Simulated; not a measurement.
System: SiC (space group P6_3mc).

Method: plane-wave DFT, no spin polarisation; energies at scaled volumes of the given cell, shape and fractions fixed, counted from the fit's minimum, third-order Birch-Murnaghan fit. All runs: no spin polarisation.

| setting | value |
| --- | --- |
| k mesh | 10×10×5 |
| occupations | Fermi–Dirac |
| smearing width | 0.05 eV |

Settings that differ: BLYP + D3(BJ): density cutoff 1680 eV, wave cutoff 420 eV, potentials built-in PAW; LDA: density cutoff 3900 eV, wave cutoff 780 eV, potentials JTH-PAW-LDA.

What does the calculation give for the energy against volume, with one curve for each functional? The cases: BLYP + D3(BJ); LDA.

The fitted equilibrium volumes, smallest first, are LDA 10.143, BLYP + D3(BJ) 10.256 Å³/atom. The fitted bulk moduli, smallest first, are BLYP + D3(BJ) 216.3, LDA 229.8 GPa.

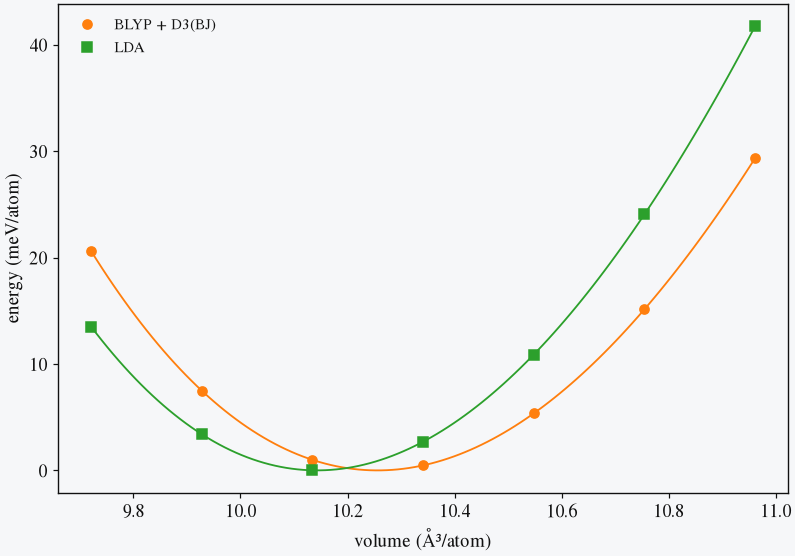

Note: the functional was run on potentials made for another functional (BLYP + D3(BJ)); shape and atomic fractions are frozen while scaling, which makes layered, chain and framework solids too stiff.

Time and hardware: 16 timed runs behind this (inputs of 4 atoms) needed 1 to 17 s of wall time each (median 2.1 s), on 2 threads of Intel Xeon at 2.6 GHz (Ice Lake). Among them: BLYP+D3(BJ) single point (7 runs), 1 to 1.3 s each; LDA equation of state, 17 s. This isn't a like-for-like benchmark. The hosts were shared with other jobs. The program was a development build.
